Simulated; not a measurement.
Phonon calculation of ZnSe₂ (part 1 of 2)

ZnSe₂ (Pa-3, 12 atoms in the cell), computed with DFT LDA, scalar-relativistic, plane waves, PAW, no spin polarisation.

The structure derives from a Materials Project entry. It belongs to a series of runs on one base structure; here: zone-centre phonons and field response.

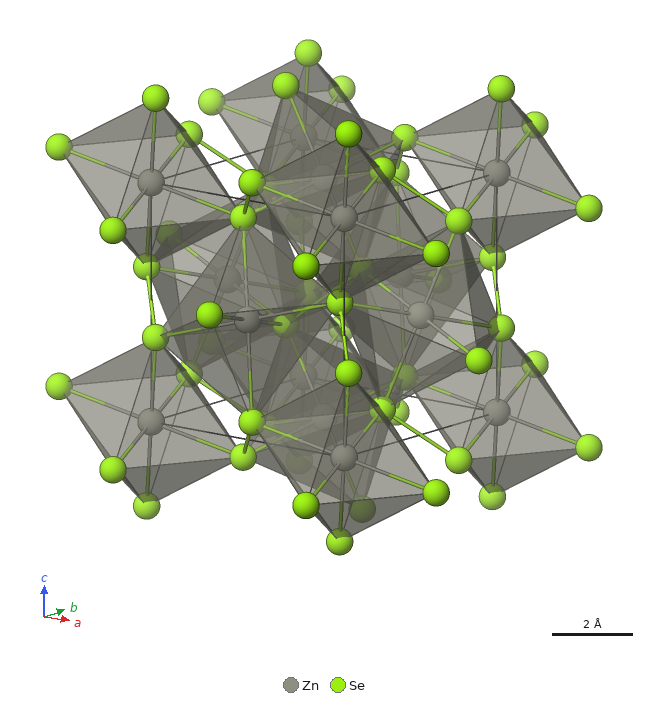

Figure 1. The input geometry (polyhedral view of the cell of the calculation, seen at an oblique angle; polyhedra are completed across the faces of the cell). An atom can appear more than once, as a periodic image.

Input
```yaml
crystal:
  lattice:
    - [6.1726348114, 0.0, 0.0]
    - [0.0, 6.1726348114, 0.0]
    - [0.0, 0.0, 6.1726348114]
  atoms:
    - { symbol: Zn, position: [0.5, 0.5, 0.0] }
    - { symbol: Zn, position: [0.5, 0.0, 0.5] }
    - { symbol: Zn, position: [0.0, 0.5, 0.5] }
    - { symbol: Zn, position: [0.0, 0.0, 0.0] }
    - { symbol: Se, position: [0.1106348264, 0.8893651736, 0.3893651736] }
    - { symbol: Se, position: [0.8893651736, 0.3893651736, 0.1106348264] }
    - { symbol: Se, position: [0.3893651736, 0.1106348264, 0.8893651736] }
    - { symbol: Se, position: [0.6106348264, 0.6106348264, 0.6106348264] }
    - { symbol: Se, position: [0.8893651736, 0.1106348264, 0.6106348264] }
    - { symbol: Se, position: [0.1106348264, 0.6106348264, 0.8893651736] }
    - { symbol: Se, position: [0.6106348264, 0.8893651736, 0.1106348264] }
    - { symbol: Se, position: [0.3893651736, 0.3893651736, 0.3893651736] }
basis:
  ecutwfc: 420
kpoints:
  mp_grid: { grid: [6, 6, 6] }
hamiltonian:
  xc: lda
scf:
  occupations: { method: fixed }
output:
  eigenvalues: true
phonons:
  method: dfpt
  dielectric: true
  rigid_motions: translations
```

Command:
```bash
dft run input.yaml --threads 4 --pin off --max-ram 12288MiB --backend cpu --events-out ev --progress --plain --runs-dir out
```

Output
```
Engine: dft, x86_64-unknown-linux-gnu
Pseudopotentials: kind: paw
Pseudopotential: Zn, paw, valence charge 12, recommended cutoff 420 eV (normal), Zn.paw
Pseudopotential: Se, paw, valence charge 16, recommended cutoff 420 eV (normal), Se.paw
Functional definition: SPW92
  exchange = slater_x
  correlation = pw_c
Crystal: 12 atoms, lattice volume = 235.186 Å³
Basis set: ecut = 420 eV, 4625 PW (Γ), exchange–correlation on 96×96×96 points (8 copies of the dense FFT grid, shifted against one another)
Bands: 106, of which v1, the nominal top of the filled ones, is band 88 counted from 1 (87 counted from 0)
Symmetry: 24 space group operations
k-points: 112 of 216 (irreducible under 1 space group operation, time reversal used)
Non-local potential: Zn, projectors of the file, l = 0: 2, l = 1: 2, l = 2: 3, l = 3: 1
Non-local potential: Se, projectors of the file, l = 0: 2, l = 1: 2, l = 2: 3, l = 3: 1
PAW form: soft (Blöchl's): semilocal exchange-correlation on the pseudo side does not see the compensation charge
PAW frozen core: Zn, regenerated for the run's functional, and the local potential with it (the file was generated under x = pbe(κ = 0.804, μ = 0.2195149727645171), c = pbe(β = 0.06672455060314922))
PAW frozen core: Se, regenerated for the run's functional, and the local potential with it (the file was generated under x = pbe(κ = 0.804, μ = 0.2195149727645171), c = pbe(β = 0.06672455060314922))
PAW one-centre angular grid: Zn, 590 points (default); XC on 64 Gauss nodes
PAW one-centre angular grid: Se, 590 points (default); XC on 64 Gauss nodes
Initial density: superposition of atomic densities (neutral atoms: chi_scale 0, normalization atom), corrected by the library's trained network
Initial wavefunctions: pseudopotential atomic-orbital guess
Functional: x = slater, c = lda
SCF iter   1: F=—  HF=-56055.136094 eV  |F-HF|=—  |Δ(HF+E_count)|=         —  Δρ=4.88e-3  dr2=2.41e-2  ethr=1.77e-3  ⟨swp⟩=4.9  Hψ=42529  notcnv=0  defer=1728
preconditioner: auto → Resta (q_TF=auto, 2.600 Å⁻¹)  ε∞=5.7  [insulator: Δε(μ)=0.635 eV  Ē_g=10.984 eV  n_scr=80 (ndim 8)  ℏωp=23.7 eV  f_vac=0.001  ε∞_Penn≈5.7]
SCF iter   2: F=—  HF=-56055.129332 eV  |F-HF|=—  |Δ(HF+E_count)|=   6.76e-3  Δρ=2.47e-3  dr2=8.02e-3  ethr=1.37e-5  ⟨swp⟩=3.0  Hψ=23620  notcnv=0  defer=1772
SCF iter   3: F=—  HF=-56055.128514 eV  |F-HF|=—  |Δ(HF+E_count)|=   8.18e-4  Δρ=1.44e-3  dr2=2.06e-3  ethr=4.56e-6  ⟨swp⟩=2.0  Hψ=15382  notcnv=0  defer=1772
SCF iter   4: F=—  HF=-56055.127846 eV  |F-HF|=—  |Δ(HF+E_count)|=   6.68e-4  Δρ=2.42e-4  dr2=1.38e-4  ethr=1.17e-6  ⟨swp⟩=2.0  Hψ=15380  notcnv=0  defer=1766
SCF iter   5: F=—  HF=-56055.127821 eV  |F-HF|=—  |Δ(HF+E_count)|=   2.47e-5  Δρ=8.42e-5  dr2=1.28e-5  ethr=7.86e-8  ⟨swp⟩=2.0  Hψ=15138  notcnv=0  defer=1214
SCF iter   6: F=—  HF=-56055.127783 eV  |F-HF|=—  |Δ(HF+E_count)|=   3.88e-5  Δρ=1.30e-5  dr2=5.30e-7  ethr=7.28e-9  ⟨swp⟩=2.3  Hψ=15990  notcnv=0  defer=1214
SCF iter   7: F=—  HF=-56055.127783 eV  |F-HF|=—  |Δ(HF+E_count)|=   1.77e-8  Δρ=2.73e-6  dr2=1.24e-8  ethr=3.01e-10  ⟨swp⟩=2.0  Hψ=20514  notcnv=0  defer=1214
SCF iter   8: F=—  HF=-56055.127783 eV  |F-HF|=—  |Δ(HF+E_count)|=   1.34e-8  Δρ=4.91e-7  dr2=4.78e-10  ethr=7.03e-12  ⟨swp⟩=2.0  Hψ=20514  notcnv=0  defer=1214
SCF iter   9: F=-56055.127783 eV  HF=-56055.127783 eV  |F-HF|=1.46e-11  |Δ(HF+E_count)|=  4.15e-10  Δρ=1.01e-7  dr2=1.86e-11  ethr=1.00e-12  ⟨swp⟩=13.1  Hψ=78976  notcnv=0
SCF 1 converged in 9 iterations: F = -56055.127783 eV  dr2 = 1.86e-11
  greatest PAW one-centre occupation: 1.000 electrons in one spin orbital (limit 2), on the Se atom at site 9 (counted from 0), in its partial waves of l = 2
DFPT response loops at Γ: preconditioner auto → Resta (q_TF=auto, 2.600 Å⁻¹)  ε∞=9.6 (no band partly filled); β = 1.00, the filter's whole step (`scf.mixing.beta` (0.50) is not read by the response loops at its default; to damp them type it under 1.00, their step now; it binds the ground state too); Broyden in place of MSR1
── the response to a field inside a basis, on 10×10×10 k-points: an SCF that follows is theirs, and a resumed run solves both again ──
Bands: 89, of which v1, the nominal top of the filled ones, is band 88 counted from 1 (87 counted from 0)
k-points: 45 of 1000
Initial density: handed on by an earlier stage of this run
Initial wavefunctions: pseudopotential atomic-orbital guess (no wavefunctions were taken with the density)
Eigensolver: Dense (45 Hₖ)
SCF iter   1: F=—  HF=-56054.465468 eV  |F-HF|=—  |Δ(HF+E_count)|=         —  Δρ=6.32e-4  dr2=4.08e-4  ethr=1.00e-1
preconditioner: auto → Resta (q_TF=auto, 2.600 Å⁻¹)  ε∞=10.3  [insulator: Δε(μ)=0.750 eV  Ē_g=7.774 eV  n_scr=80 (ndim 8)  ℏωp=23.7 eV  f_vac=0.000  ε∞_Penn≈10.3]
SCF iter   2: F=—  HF=-56054.464920 eV  |F-HF|=—  |Δ(HF+E_count)|=   5.48e-4  Δρ=4.78e-4  dr2=3.51e-4  ethr=2.32e-7
SCF iter   3: F=—  HF=-56054.464907 eV  |F-HF|=—  |Δ(HF+E_count)|=   1.32e-5  Δρ=2.23e-4  dr2=9.09e-5  ethr=1.99e-7
SCF iter   4: F=—  HF=-56054.464889 eV  |F-HF|=—  |Δ(HF+E_count)|=   1.83e-5  Δρ=3.60e-5  dr2=2.92e-6  ethr=5.17e-8
SCF iter   5: F=—  HF=-56054.464889 eV  |F-HF|=—  |Δ(HF+E_count)|=   5.67e-7  Δρ=1.37e-5  dr2=4.97e-7  ethr=1.66e-9
SCF iter   6: F=-56054.464889 eV  HF=-56054.464889 eV  |F-HF|=1.60e-9  |Δ(HF+E_count)|=   3.42e-7  Δρ=3.76e-6  dr2=4.09e-8  ethr=2.83e-10
SCF 1 converged in 6 iterations: F = -56054.464889 eV  dr2 = 4.09e-8
  greatest PAW one-centre occupation: 1.000 electrons in one spin orbital (limit 2), on the Se atom at site 10 (counted from 0), in its partial waves of l = 2
DFPT response loops at Γ: preconditioner auto → Resta (q_TF=auto, 2.600 Å⁻¹)  ε∞=9.0 (no band partly filled); β = 1.00, the filter's whole step (`scf.mixing.beta` (0.50) is not read by the response loops at its default; to damp them type it under 1.00, their step now; it binds the ground state too); Broyden in place of MSR1
WARN: field response: ε∞ stands inside a basis, on 10×10×10 points; the force constants stand on the 6×6×6 k-mesh, whose period is 11.23 times the interband length at k = (0.0000, 0.0000, 0.3333), direct gap 1.000 eV, under 14: take them and everything formed from them as unconverged, and compare with a denser kpoints.mp_grid
SCF converged after 9 iterations
Free energy (F): -56055.127783 eV
Harris-Foulkes:  -56055.127783 eV  (|F-HF|=1.46e-11)
Internal energy: -56055.127783 eV  (E = F + TS)
E sigma→0 (E₀):  -56055.127783 eV
Fermi energy:    10.150789 eV
--- Per-component energies (eV) ---
  E_band       = -2740.883975
  E_kinetic    = 1484.718470
  E_local      = -24448.162076  (includes V_loc(G=0)·N_el)
  E_nonlocal   = -2235.551672
  E_hartree    = 11681.378529
  E_xc         = -1373.214459
  E_vxc        = -1005.340612  (∫ρ·V_xc dr)
  E_paw        = -21649.095844  (= ΣΔE_a)
  E_vpaw       = 100.701198  (= ΣTr[D̂ρ^β])
  E_aug_tail   = -0.006581  (compensation charges beyond the density's cutoff)
  E_ewald      = -19539.161612
  E_core_change = 23.967463  (= ΣΔE_core)
  E_smearing   = -0.000000  (= −TS)
  E_closure    = 0.000000  (closes the sum)
  Σ components = -56055.127783   (vs F -56055.127783, Δ=0.00e0)
--- Band table (eV; the first three rows and the last of 112) ---
  k-point 0: bands = ["-38.4335", "-38.4335", "-38.4335", "-38.4330", "-38.3510", "-38.3503", "-38.3503", "-38.3503", "-38.3412", "-38.3412", "-38.3412", "-38.3407", "-38.3407", "-38.3404", "-38.3404", "-38.3404", "-38.3158", "-38.3158", "-38.3158", "-38.3158", "-38.3158", "-38.3156", "-38.3156", "-38.3156", "-38.1572", "-38.1572", "-38.1572", "-38.1568", "-38.1568", "-38.1568", "-38.1564", "-38.1564", "-38.1547", "-38.1547", "-38.1547", "-38.1543", "-38.1543", "-38.1541", "-38.1541", "-38.1541", "-5.7738", "-4.5133", "-4.5133", "-4.5133", "-2.3431", "-2.3431", "-2.3431", "-1.6630", "2.5699", "2.5699", "2.5699", "2.7166", "2.7166", "2.7166", "2.7275", "2.7275", "2.9609", "2.9609", "2.9609", "3.0150", "3.0150", "3.0265", "3.0265", "3.0265", "3.0360", "3.0894", "3.0894", "3.0894", "4.4672", "4.4672", "4.4672", "4.6504", "4.6504", "4.6504", "5.0394", "5.4120", "5.4120", "5.6448", "5.6448", "5.6448", "7.1616", "7.1616", "7.1616", "9.3004", "9.3004", "9.3004", "10.1508", "10.1508", "10.8580", "11.6721", "12.2833", "12.2833", "12.2833", "14.7244", "14.7244", "14.7244", "14.8441", "14.8441", "14.8441", "16.0997", "16.6111", "16.6111", "16.6111", "16.7285", "16.7285", "16.7285"]
```

Timing: the LDA phonon run behind this took 30 min of wall time on 4 threads of AMD EPYC (Zen 3), with a peak memory of 9 GiB. The host was shared, so the time is rough. The program was a development build.
